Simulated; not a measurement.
Run report: IrO₂, single-point calculation

System: IrO₂ (6 atoms in the cell).
Method: DFT, PBE, plane waves, PAW, spin-orbit coupling, Ueff = 4 eV on Ir d.

The structure derives from an entry of the Crystallography Open Database. The run did not end well.

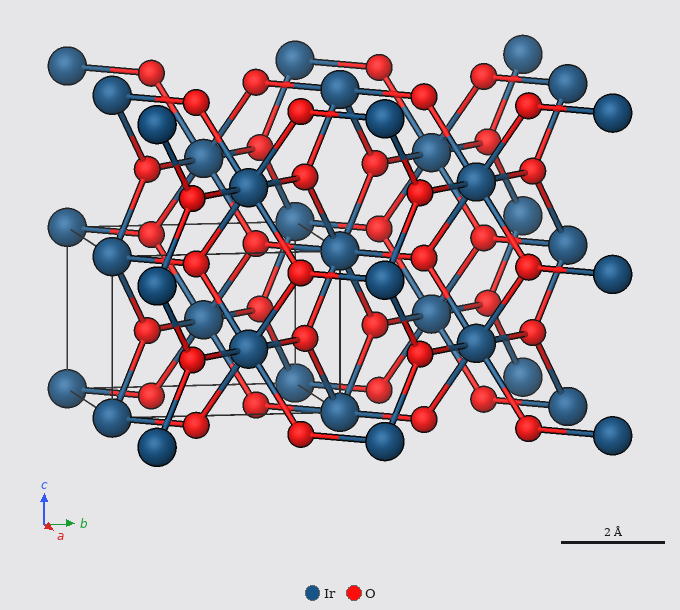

**Figure 1.** The structure as given in the input (ball-and-stick view of the cell of the calculation, repeated 2 × 2 × 2, seen slightly off an axis). An atom can appear more than once, as a periodic image. Near neighbours in the periodic cell (some may lie outside the picture): Ir has 6 O at 1.98 to 2.01 Å; O has 3 Ir at 1.98 to 2.01 Å.

The input
```yaml
crystal:
  lattice:
    - [4.540303224, 0.0, 0.0]
    - [0.0, 4.540303224, 0.0]
    - [0.0, 0.0, 3.1821409618]
  atoms:
    - { symbol: Ir, position: [0.0, 0.0, 0.0], spin: 1.0, spin_axis: [0.0, 0.0, 1.0] }
    - { symbol: Ir, position: [0.5, 0.5, 0.5], spin: 1.0, spin_axis: [0.0, 0.0, 1.0] }
    - { symbol: O, position: [0.3081348955, 0.3081348955, 0.0] }
    - { symbol: O, position: [0.1918651045, 0.8081348955, 0.5] }
    - { symbol: O, position: [0.6918651045, 0.6918651045, 0.0] }
    - { symbol: O, position: [0.8081348955, 0.1918651045, 0.5] }
basis:
  ecutwfc: 420
  ecutrho_ratio: 4
kpoints:
  mp_grid: { grid: [6, 6, 10] }
hamiltonian:
  xc: pbe
  hubbard: { sites: [{ species: Ir, l: d, u_eff: 4.0 }], double_counting: fll }
scf:
  occupations: { method: gaussian, width: 0.05 }
output:
  forces: true
  stress: true
  write_density: true
  write_potential: true
  elf: true
  volumetric_format: npy
magnetization:
  noncollinear: true
  spin_orbit: true
```

Hardware: 4 threads of Arm Neoverse V2, 24 GiB of memory available, shared host.

Command:
```bash
dft run input.yaml --threads 4 --pin off --max-ram 7168MiB --backend cpu --events-out ev --progress --plain --runs-dir out
```

What the program printed
```
Warning: output.stress: scf.convergence.dr2_threshold = 1e-7 eV (the SCF's general default) is looser than the 6e-10 eV advised for a printed stress (1e-10 eV for each atom of the cell: 6). What an SCF threshold leaves in a stress goes as its square root, and in the free energy as the threshold itself, and one threshold admits the most on a small cell: of the crystals measured, under no hybrid functional and no lock of the moments, on runs that ended without the residual-converged pass, on stresses that held no estimate of that error, the worst erred by over 100 MPa in a component at 1e-7 eV an atom and by under 5 at 1e-10. Set scf.convergence.dr2_threshold to 6e-10 eV or tighter. The threshold is an SCF's pass mark: one that does not reach it within its budget of iterations ends unconverged, or closes short of it on a stop that the run arms, and scf.convergence.dr2_threshold's page says what that costs each kind of run
Ir: projections on atomic orbitals take those of the free atom [Kr 4d10 4f14] 5s2 5p6 5d7 6s2, of charge +0.00 (hamiltonian.pseudopotentials.projection_atoms); the dataset's partial waves leave at most 4.2e-6 of an orbital's norm unspanned inside its sphere
O: projections on atomic orbitals take those of the free atom [He] 2s2 2p4, of charge +0.00 (hamiltonian.pseudopotentials.projection_atoms); the dataset's partial waves leave at most 1.5e-11 of an orbital's norm unspanned inside its sphere
Engine: dft, aarch64-unknown-linux-gnu
Pseudopotentials: kind: paw_fr
Pseudopotential: Ir, paw_fr, valence charge 17, recommended cutoff 420 eV (normal), Ir.paw#standard-fr
Pseudopotential: O, paw_fr, valence charge 6, recommended cutoff 420 eV (normal), O.paw#standard-fr
Functional definition: PBE
  parameter kappa = 0.804
  parameter beta = 0.06672455060314922
  exchange = pbe_x(kappa = kappa, mu = beta*pi^2/3)
  correlation = pbe_c(beta = beta)
Crystal: 6 atoms, lattice volume = 65.598 Å³
Basis set: ecut = 420 eV, 1251 PW (Γ), exchange–correlation on 64×64×48 points (8 copies of the dense FFT grid, shifted against one another)
Bands: 70, of which v1, the nominal top of the filled ones, is band 58 counted from 1 (57 counted from 0)
Symmetry: 8 space group operations + 8 with time reversal
Magnetic group: BNS 136.501 (UNI 1161), of the structure as read, at distance tolerance 4.0e-5 Å
k-points: 60 of 360 (time reversal used)
Projection manifold: j_resolved (fully-relativistic pseudo-atomic orbitals)
Non-local potential: Ir, projectors of the file, l = 0: 3, l = 1: 4, l = 2: 4, l = 3: 2
Non-local potential: O, projectors of the file, l = 0: 2, l = 1: 4, l = 2: 2
PAW form: soft (Blöchl's): semilocal exchange-correlation on the pseudo side does not see the compensation charge
PAW one-centre angular grid: Ir, 590 points (default); XC on 64 Gauss nodes
PAW one-centre angular grid: O, 110 points (default); XC on 64 Gauss nodes
Initial density: superposition of atomic densities (chi_scale 0.1, normalization cell, long waves kept (reshape's long-wave potential 0.00 eV rms))
Starting moments: Σ|m| = 2 μB on 2 of 6 sites
Initial wavefunctions: pseudopotential atomic-orbital guess
Functional: x = pbe(κ = 0.804, μ = 0.2195149727645171), c = pbe(β = 0.06672455060314922)
SCF iter   1: F=—  HF=-26191.105821 eV  |F-HF|=—  |Δ(HF+E_count)|=         —  Δρ=9.45e-2  dr2=3.03e0  dr2_m=4.39e-1  ethr=3.10e-3  |M|=1.12e0 ∫|m|=1.28e0 μB  |m|>n=0.0e0 m-floor=0.0e0 τ_xc=0.0e0 mc-row=0.0e0  β_m=0.30  ⟨swp⟩=6.4  Hψ=18147  notcnv=0  defer=49
preconditioner: auto → Kerker (q_TF=auto, 2.673 Å⁻¹)  [metal: Δε(μ)=0.014 eV  Ē_g=10.651 eV  σ=0.050 eV  W_gap=0.15  n_scr=18 (ndim 8)  ℏωp=29.7 eV  f_vac=0.000  D(μ)=4.36/eV (n_scr^D=46)]
spin=Noncollinear: Kerker preconditioning applied to the charge; magnetization (m_x, m_y, m_z) channels mix plain (no charge-response kernel on spin).
SCF iter   2: F=—  HF=-26191.846467 eV  |F-HF|=—  |Δ(HF+E_count)|=   7.41e-1  Δρ=6.57e-2  dr2=1.03e0  dr2_m=2.42e-1  ethr=3.10e-3  |M|=1.11e0 ∫|m|=1.23e0 μB  |m|>n=0.0e0 m-floor=0.0e0 τ_xc=2.9e-3 mc-row=0.0e0  β_m=0.30  ⟨swp⟩=2.0  Hψ=5315  notcnv=0  defer=231
SCF iter   3: F=—  HF=-26192.402523 eV  |F-HF|=—  |Δ(HF+E_count)|=   5.56e-1  Δρ=3.33e-2  dr2=2.68e-1  dr2_m=1.37e-1  ethr=1.78e-3  |M|=1.09e0 ∫|m|=1.18e0 μB  |m|>n=0.0e0 m-floor=0.0e0 τ_xc=4.2e-3 mc-row=0.0e0  β_m=0.30  ⟨swp⟩=2.4  Hψ=6142  notcnv=0  defer=237
SCF iter   4: F=—  HF=-26192.783494 eV  |F-HF|=—  |Δ(HF+E_count)|=   3.81e-1  Δρ=2.33e-2  dr2=2.90e-2  dr2_m=8.22e-2  ethr=4.62e-4  |M|=1.05e0 ∫|m|=1.13e0 μB  |m|>n=0.0e0 m-floor=0.0e0 τ_xc=4.7e-3 mc-row=0.0e0  β_m=0.30  ⟨swp⟩=2.2  Hψ=7097  notcnv=0  defer=249
SCF iter   5: F=—  HF=-26193.000520 eV  |F-HF|=—  |Δ(HF+E_count)|=   2.17e-1  Δρ=1.82e-2  dr2=1.29e-2  dr2_m=5.04e-2  ethr=4.99e-5  |M|=1.03e0 ∫|m|=1.10e0 μB  |m|>n=0.0e0 m-floor=0.0e0 τ_xc=4.8e-3 mc-row=0.0e0  β_m=0.30  ⟨swp⟩=2.1  Hψ=5659  notcnv=0  defer=251
SCF iter   6: F=—  HF=-26193.123517 eV  |F-HF|=—  |Δ(HF+E_count)|=   1.23e-1  Δρ=1.44e-2  dr2=4.36e-3  dr2_m=3.20e-2  ethr=2.22e-5  |M|=1.02e0 ∫|m|=1.07e0 μB  |m|>n=0.0e0 m-floor=0.0e0 τ_xc=4.9e-3 mc-row=0.0e0  β_m=0.30  ⟨swp⟩=2.0  Hψ=7796  notcnv=0  defer=251
SCF iter   7: F=—  HF=-26193.189506 eV  |F-HF|=—  |Δ(HF+E_count)|=   6.60e-2  Δρ=1.13e-2  dr2=4.33e-3  dr2_m=1.98e-2  ethr=7.52e-6  |M|=1.00e0 ∫|m|=1.06e0 μB  |m|>n=0.0e0 m-floor=0.0e0 τ_xc=4.9e-3 mc-row=0.0e0  β_m=0.30  ⟨swp⟩=2.0  Hψ=6526  notcnv=0  defer=251
SCF iter   8: F=—  HF=-26193.226902 eV  |F-HF|=—  |Δ(HF+E_count)|=   3.74e-2  Δρ=9.07e-3  dr2=6.97e-4  dr2_m=1.30e-2  ethr=7.47e-6  |M|=9.92e-1 ∫|m|=1.04e0 μB  |m|>n=0.0e0 m-floor=0.0e0 τ_xc=4.9e-3 mc-row=0.0e0  β_m=0.30  ⟨swp⟩=2.0  Hψ=6358  notcnv=0  defer=251
Mixer restart at iter 8: flushing history
spin-set hold released at iteration 8 (site moments contracting): the magnetisation degrees of freedom join the quasi-Newton model from the next iteration; the mixer history was flushed
SCF iter   9: F=—  HF=-26193.248381 eV  |F-HF|=—  |Δ(HF+E_count)|=   2.15e-2  Δρ=7.28e-3  dr2=9.06e-4  dr2_m=8.59e-3  ethr=1.20e-6  |M|=9.83e-1 ∫|m|=1.03e0 μB  |m|>n=0.0e0 m-floor=0.0e0 τ_xc=5.0e-3 mc-row=0.0e0  β_m=0.64  ⟨swp⟩=2.1  Hψ=6406  notcnv=0  defer=251
SCF iter  10: F=—  HF=-26193.280100 eV  |F-HF|=—  |Δ(HF+E_count)|=   3.17e-2  Δρ=1.55e-3  dr2=1.96e-4  dr2_m=6.65e-4  ethr=1.20e-6  |M|=9.44e-1 ∫|m|=1.01e0 μB  |m|>n=0.0e0 m-floor=0.0e0 τ_xc=5.6e-3 mc-row=0.0e0  β_m=0.82  ⟨swp⟩=3.0  Hψ=8779  notcnv=0  defer=251
SCF iter  11: F=—  HF=-26193.281894 eV  |F-HF|=—  |Δ(HF+E_count)|=   1.79e-3  Δρ=9.75e-4  dr2=1.95e-4  dr2_m=3.25e-4  ethr=3.39e-7  |M|=9.33e-1 ∫|m|=1.01e0 μB  |m|>n=0.0e0 m-floor=0.0e0 τ_xc=6.1e-3 mc-row=0.0e0  β_m=0.91  ⟨swp⟩=2.0  Hψ=7845  notcnv=0  defer=246
SCF iter  12: F=—  HF=-26193.283722 eV  |F-HF|=—  |Δ(HF+E_count)|=   1.83e-3  Δρ=6.41e-4  dr2=1.89e-5  dr2_m=1.08e-4  ethr=3.37e-7  |M|=9.14e-1 ∫|m|=1.02e0 μB  |m|>n=0.0e0 m-floor=0.0e0 τ_xc=7.0e-3 mc-row=0.0e0  β_m=0.96  ⟨swp⟩=2.0  Hψ=7445  notcnv=0  defer=246
SCF iter  13: F=—  HF=-26193.284523 eV  |F-HF|=—  |Δ(HF+E_count)|=   8.01e-4  Δρ=4.19e-4  dr2=1.16e-4  dr2_m=2.35e-5  ethr=3.25e-8  |M|=9.00e-1 ∫|m|=1.03e0 μB  |m|>n=0.0e0 m-floor=0.0e0 τ_xc=8.1e-3 mc-row=0.0e0  β_m=0.98  ⟨swp⟩=3.0  Hψ=9202  notcnv=0  defer=246
SCF iter  14: F=—  HF=-26193.284603 eV  |F-HF|=—  |Δ(HF+E_count)|=   7.96e-5  Δρ=1.05e-4  dr2=2.22e-6  dr2_m=1.91e-6  ethr=3.25e-8  |M|=8.98e-1 ∫|m|=1.04e0 μB  |m|>n=0.0e0 m-floor=0.0e0 τ_xc=8.6e-3 mc-row=0.0e0  β_m=0.99  ⟨swp⟩=3.1  Hψ=8386  notcnv=0  defer=246
SCF iter  15: F=—  HF=-26193.284609 eV  |F-HF|=—  |Δ(HF+E_count)|=   6.21e-6  Δρ=7.87e-5  dr2=4.73e-7  dr2_m=9.77e-7  ethr=3.82e-9  |M|=9.01e-1 ∫|m|=1.04e0 μB  |m|>n=0.0e0 m-floor=0.0e0 τ_xc=8.7e-3 mc-row=0.0e0  β_m=0.99  ⟨swp⟩=2.0  Hψ=7314  notcnv=0  defer=246
SCF iter  16: F=—  HF=-26193.284612 eV  |F-HF|=—  |Δ(HF+E_count)|=   3.40e-6  Δρ=4.98e-5  dr2=5.40e-8  dr2_m=3.77e-7  ethr=1.72e-10  |M|=9.04e-1 ∫|m|=1.04e0 μB  |m|>n=0.0e0 m-floor=0.0e0 τ_xc=8.8e-3 mc-row=0.0e0  β_m=1.00  ⟨swp⟩=13.3  Hψ=31607  notcnv=0
SCF iter  17: F=—  HF=-26193.284614 eV  |F-HF|=—  |Δ(HF+E_count)|=   1.41e-6  Δρ=1.35e-5  dr2=4.09e-8  dr2_m=3.05e-8  ethr=9.31e-11  |M|=9.08e-1 ∫|m|=1.05e0 μB  |m|>n=0.0e0 m-floor=0.0e0 τ_xc=8.8e-3 mc-row=0.0e0  β_m=1.00  ⟨swp⟩=9.2  Hψ=28155  notcnv=0
SCF iter  18: F=—  HF=-26193.284614 eV  |F-HF|=—  |Δ(HF+E_count)|=   1.54e-7  Δρ=3.86e-6  dr2=1.24e-8  dr2_m=1.94e-9  ethr=7.05e-11  |M|=9.09e-1 ∫|m|=1.05e0 μB  |m|>n=0.0e0 m-floor=0.0e0 τ_xc=8.9e-3 mc-row=0.0e0  β_m=1.00  ⟨swp⟩=7.3  Hψ=23278  notcnv=0
SCF iter  19: F=-26193.284614 eV  HF=-26193.284614 eV  |F-HF|=7.46e-10  |Δ(HF+E_count)|=   1.95e-8  Δρ=1.17e-6  dr2=1.11e-9  dr2_m=5.50e-11  ethr=2.13e-11  |M|=9.09e-1 ∫|m|=1.05e0 μB  |m|>n=0.0e0 m-floor=0.0e0 τ_xc=8.9e-3 mc-row=0.0e0  ⟨swp⟩=7.0  Hψ=22591  notcnv=0
SCF 1 converged in 19 iterations: F = -26193.284614 eV  dr2 = 1.11e-9
```

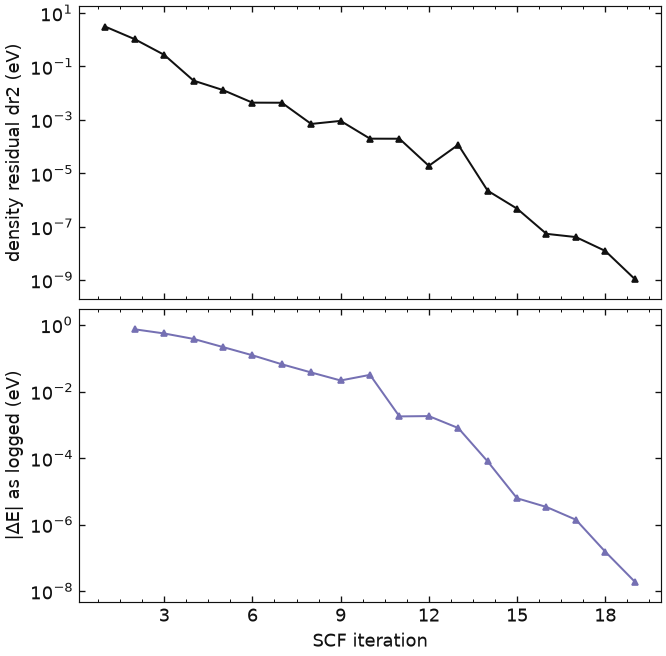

**Figure 2.** Convergence of the self-consistent field: density residual dr2 and size of the energy change against the SCF iteration. The run ended after 19 iterations.

```
  greatest PAW one-centre occupation: 1.000 electrons in one spin orbital (limit 2), on the Ir atom at site 1 (counted from 0), in its partial waves of l = 0
```

What the run reported

```tsv
quantity	value
outcome	stopped at the time limit
space group (tolerance 0.01 Å)	P4₂/mnm (136)
wall time	55 s (CPU time 3.6 min)
peak memory	1.1 GiB
```

What went wrong

Settings chosen away from the usual ones: hamiltonian.hubbard = {"sites": [{"species": "Ir", "l": "d", "u_eff": 4.0}], "double_counting": "fll"}. The run was cut off by its time limit, so the output is incomplete. Warnings of the run: the SCF threshold is looser than advised for the printed stress.
